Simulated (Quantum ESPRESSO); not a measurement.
**Single-point calculation, with input and output: C**

- system: C (R-3m, 4 atoms in the cell)
- method: Kohn-Sham DFT of a periodic cell, r2SCAN, SG15 PBE 1.2 (Quantum ESPRESSO 7.5)

The structure derives from a Materials Project entry. The run did not end well.

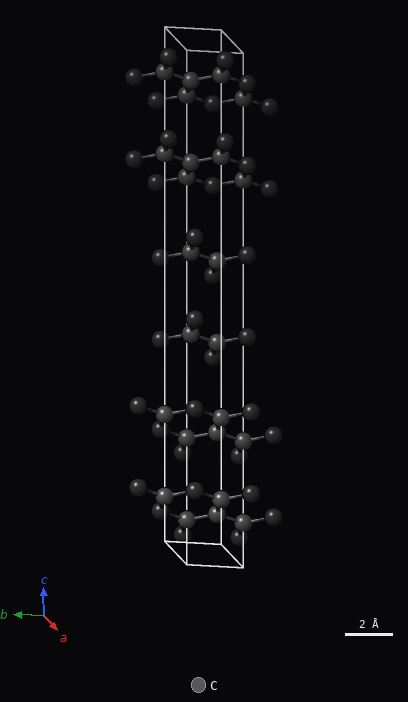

The structure as given in the input (ball-and-stick view of the cell 3 times as large as that of the calculation, set on its symmetry axes, seen at an oblique angle; neighbours outside the cell are drawn fainter). Near neighbours in the crystal (not all of them lie inside the picture): C has 3 C at 1.42 Å.

What the run reported

```json
{"quantity": "outcome", "value": "stopped at the time limit"}
{"quantity": "space group (tolerance 0.01 Å)", "value": "R-3m (166)"}
{"quantity": "hardware", "value": "2 threads of AMD EPYC (Zen 3), 200 GiB of memory available, shared host"}
{"quantity": "wall time", "value": "12 min"}
{"quantity": "peak memory", "value": "0.08 GiB"}
```

What went wrong

The run was cut off by its time limit, so the output is incomplete. Further notes kept with the run: potentials made for another functional. Points of doubt noted for this run: coarse mesh; potentials made for another functional.

Input file
```
&CONTROL
  calculation = 'scf'
  prefix = 'pwscf'
  outdir = './tmp'
  pseudo_dir = './pseudo'
  tprnfor = .true.
  tstress = .true.
  disk_io = 'nowf'
/
&SYSTEM
  ibrav = 0
  nat = 4
  ntyp = 1
  ecutwfc = 88
  nbnd = 14
  input_dft = 'r2scan'
  occupations = 'smearing'
  smearing = 'fd'
  degauss = 0.00367493
  nosym = .true.
  nr1 = 108
  nr2 = 108
  nr3 = 108
/
&ELECTRONS
  conv_thr = 1d-08
  electron_maxstep = 120
  mixing_beta = 0.5
/
ATOMIC_SPECIES
C     12.0110 C_ONCV_PBE-1.2.upf
CELL_PARAMETERS angstrom
   1.2331880975    0.7119814801    8.2826151019
  -1.2331880975    0.7119814801    8.2826151019
   0.0000000000   -1.4239629601    8.2826151019
ATOMIC_POSITIONS crystal
C      0.0871730800    0.0871730800    0.0871730800
C      0.7538500600    0.7538500600    0.7538500600
C      0.2461499400    0.2461499400    0.2461499400
C      0.9128269200    0.9128269200    0.9128269200
K_POINTS automatic
5 5 5 0 0 0
```

Launched with:
```bash
OMP_NUM_THREADS=1 mpirun -n 2 pw.x -nk 2 -in pw.in > pw.out
```

Output
```
This program is part of the open-source Quantum ESPRESSO suite
     for quantum simulation of materials; please cite
         "P. Giannozzi et al., J. Phys.:Condens. Matter 21 395502 (2009);
         "P. Giannozzi et al., J. Phys.:Condens. Matter 29 465901 (2017);
         "P. Giannozzi et al., J. Chem. Phys. 152 154105 (2020);
          URL
     in publications or presentations arising from this work. More details at

     IMPORTANT: XC functional enforced from input :
     Exchange-correlation= R2SCAN
                           (   0   0   0   0   0 497 498)
     Any further DFT definition will be discarded
     Please, verify this is what you really want

     K-points division:     npool     =       2
     Subspace diagonalization in iterative solution of the eigenvalue problem:
     a serial algorithm will be used

     G-vector sticks info
     --------------------
     sticks:   dense  smooth     PW     G-vecs:    dense   smooth      PW
     Sum        2045    2045    651                32745    32745    5933

     Using Slab Decomposition

     bravais-lattice index     =            0
     lattice parameter (alat)  =      15.8815  a.u.
     unit-cell volume          =     294.4512 (a.u.)^3
     number of atoms/cell      =            4
     number of atomic types    =            1
     number of electrons       =        16.00
     number of Kohn-Sham states=           14
     kinetic-energy cutoff     =      88.0000  Ry
     charge density cutoff     =     352.0000  Ry
     scf convergence threshold =      1.0E-08
     mixing beta               =       0.5000
     number of iterations used =            8  plain     mixing
     Exchange-correlation= R2SCAN
                           (   0   0   0   0   0 497 498)

     celldm(1)=  15.881502  celldm(2)=   0.000000  celldm(3)=   0.000000
     celldm(4)=   0.000000  celldm(5)=   0.000000  celldm(6)=   0.000000

     crystal axes: (cart. coord. in units of alat)
               a(1) = (   0.146736   0.084718   0.985541 )
               a(2) = (  -0.146736   0.084718   0.985541 )
               a(3) = (   0.000000  -0.169436   0.985541 )

     reciprocal axes: (cart. coord. in units 2 pi/alat)
               b(1) = (  3.407481  1.967310  0.338224 )
               b(2) = ( -3.407481  1.967310  0.338224 )
               b(3) = ( -0.000000 -3.934620  0.338224 )

     PseudoPot. # 1 for C  read from file:
     C_ONCV_PBE-1.2.upf
     Pseudo is Norm-conserving, Zval =  4.0
     Generated using ONCVPSP code by D. R. Hamann
     Using radial grid of  602 points,  4 beta functions with:
                l(1) =   0
                l(2) =   0
                l(3) =   1
                l(4) =   1

     atomic species   valence    mass     pseudopotential
     C                 4.00    12.01100     C ( 1.00)

     No symmetry found

   Cartesian axes

     site n.     atom                  positions (alat units)
         1        C      tau(   1) = (  -0.0000000   0.0000000   0.2577380  )
         2        C      tau(   2) = (  -0.0000000   0.0000000   2.2288508  )
         3        C      tau(   3) = (   0.0000000   0.0000000   0.7277727  )
         4        C      tau(   4) = (   0.0000000   0.0000000   2.6988855  )

     number of k points=    63  Fermi-Dirac smearing, width (Ry)=  0.0037
                       cart. coord. in units 2pi/alat
        k(    1) = (   0.0000000   0.0000000   0.0000000), wk =   0.0160000
        k(    2) = (  -0.0000000  -0.7869239   0.0676447), wk =   0.0320000
        k(    3) = (  -0.0000000  -1.5738479   0.1352895), wk =   0.0320000
        k(    4) = (  -0.6814961   0.3934620   0.0676447), wk =   0.0320000
        k(    5) = (  -0.6814961  -0.3934620   0.1352895), wk =   0.0320000
        k(    6) = (  -0.6814961  -1.1803859   0.2029342), wk =   0.0320000
        k(    7) = (  -0.6814961   1.9673098  -0.0676447), wk =   0.0320000
        k(    8) = (  -0.6814961   1.1803859  -0.0000000), wk =   0.0320000
        k(    9) = (  -1.3629922   0.7869239   0.1352895), wk =   0.0320000
        k(   10) = (  -1.3629922   0.0000000   0.2029342), wk =   0.0320000
        k(   11) = (  -1.3629922  -0.7869239   0.2705789), wk =   0.0320000
        k(   12) = (  -1.3629922   2.3607718  -0.0000000), wk =   0.0320000
        k(   13) = (  -1.3629922   1.5738479   0.0676447), wk =   0.0320000
        k(   14) = (   0.6814961   0.3934620   0.0676447), wk =   0.0320000
        k(   15) = (   0.6814961  -0.3934620   0.1352895), wk =   0.0320000
        k(   16) = (   0.6814961  -1.1803859   0.2029342), wk =   0.0320000
        k(   17) = (   0.6814961   1.9673098  -0.0676447), wk =   0.0320000
        k(   18) = (   0.6814961   1.1803859  -0.0000000), wk =   0.0320000
        k(   19) = (   0.0000000   0.7869239   0.1352895), wk =   0.0320000
        k(   20) = (   0.0000000   0.0000000   0.2029342), wk =   0.0320000
        k(   21) = (  -0.0000000  -0.7869239   0.2705789), wk =   0.0320000
        k(   22) = (   0.0000000   2.3607718  -0.0000000), wk =   0.0320000
        k(   23) = (   0.0000000   1.5738479   0.0676447), wk =   0.0320000
        k(   24) = (  -0.6814961   1.1803859   0.2029342), wk =   0.0320000
        k(   25) = (  -0.6814961   0.3934620   0.2705789), wk =   0.0320000
        k(   26) = (  -0.6814961  -0.3934620   0.3382237), wk =   0.0320000
        k(   27) = (  -0.6814961   2.7542338   0.0676447), wk =   0.0320000
        k(   28) = (  -0.6814961   1.9673098   0.1352895), wk =   0.0320000
        k(   29) = (   2.0444883  -0.3934620  -0.0676447), wk =   0.0320000
        k(   30) = (   2.0444883  -1.1803859   0.0000000), wk =   0.0320000
        k(   31) = (   2.0444883  -1.9673098   0.0676447), wk =   0.0320000
        k(   32) = (   2.0444883   1.1803859  -0.2029342), wk =   0.0320000
        k(   33) = (   2.0444883   0.3934620  -0.1352895), wk =   0.0320000
        k(   34) = (   1.3629922   0.0000000   0.0000000), wk =   0.0320000
        k(   35) = (   1.3629922  -0.7869239   0.0676447), wk =   0.0320000
        k(   36) = (   1.3629922  -1.5738479   0.1352895), wk =   0.0320000
        k(   37) = (   1.3629922   1.5738479  -0.1352895), wk =   0.0320000
        k(   38) = (   1.3629922   0.7869239  -0.0676447), wk =   0.0320000
        k(   39) = (   1.3629922   0.7869239   0.1352895), wk =   0.0320000
        k(   40) = (   1.3629922   0.0000000   0.2029342), wk =   0.0320000
        k(   41) = (   1.3629922  -0.7869239   0.2705789), wk =   0.0320000
        k(   42) = (   1.3629922   2.3607718  -0.0000000), wk =   0.0320000
        k(   43) = (   1.3629922   1.5738479   0.0676447), wk =   0.0320000
        k(   44) = (   0.6814961   1.1803859   0.2029342), wk =   0.0320000
        k(   45) = (   0.6814961   0.3934620   0.2705789), wk =   0.0320000
        k(   46) = (   0.6814961  -0.3934620   0.3382237), wk =   0.0320000
        k(   47) = (   0.6814961   2.7542338   0.0676447), wk =   0.0320000
        k(   48) = (   0.6814961   1.9673098   0.1352895), wk =   0.0320000
        k(   49) = (   0.0000000   1.5738479   0.2705789), wk =   0.0320000
        k(   50) = (   0.0000000   0.7869239   0.3382237), wk =   0.0320000
        k(   51) = (   0.0000000   0.0000000   0.4058684), wk =   0.0320000
        k(   52) = (   0.0000000   3.1476957   0.1352895), wk =   0.0320000
        k(   53) = (   0.0000000   2.3607718   0.2029342), wk =   0.0320000
        k(   54) = (   2.7259845  -0.0000000   0.0000000), wk =   0.0320000
        k(   55) = (   2.7259845  -0.7869239   0.0676447), wk =   0.0320000
        k(   56) = (   2.7259845  -1.5738479   0.1352895), wk =   0.0320000
        k(   57) = (   2.7259845   1.5738479  -0.1352895), wk =   0.0320000
        k(   58) = (   2.7259845   0.7869239  -0.0676447), wk =   0.0320000
        k(   59) = (   2.0444883   0.3934620   0.0676447), wk =   0.0320000
        k(   60) = (   2.0444883  -0.3934620   0.1352895), wk =   0.0320000
        k(   61) = (   2.0444883  -1.1803859   0.2029342), wk =   0.0320000
        k(   62) = (   2.0444883   1.9673098  -0.0676447), wk =   0.0320000
        k(   63) = (   2.0444883   1.1803859  -0.0000000), wk =   0.0320000

     Dense  grid:    32745 G-vectors     FFT dimensions: ( 108, 108, 108)

     WARNING: libxc functional with ID  497 depends
      on external parameters: check the user_guide of
      QE if you need to modify them or to check their
      default values.

     WARNING: libxc functional with ID  498 depends
      on external parameters: check the user_guide of
      QE if you need to modify them or to check their
      default values.

     Initial potential from superposition of free atoms

     starting charge      15.9721, renormalised to      16.0000
     Starting wfcs are random

     Self-consistent Calculation

     iteration #  1     ecut=    88.00 Ry     beta= 0.50
     Davidson diagonalization with overlap
     ethr =  1.00E-02,  avg # of iterations = 10.0

     total energy              =     -45.48933720 Ry
     estimated scf accuracy    <       4.49322479 Ry

     iteration #  2     ecut=    88.00 Ry     beta= 0.50
     Davidson diagonalization with overlap
     ethr =  1.00E-02,  avg # of iterations =  1.0

     total energy              =     -45.51890469 Ry
     estimated scf accuracy    <       1.16569517 Ry

     iteration #  3     ecut=    88.00 Ry     beta= 0.50
     Davidson diagonalization with overlap
     ethr =  7.29E-03,  avg # of iterations =  1.0

     total energy              =     -45.52706395 Ry
     estimated scf accuracy    <       0.00990439 Ry

     iteration #  4     ecut=    88.00 Ry     beta= 0.50
     Davidson diagonalization with overlap
```
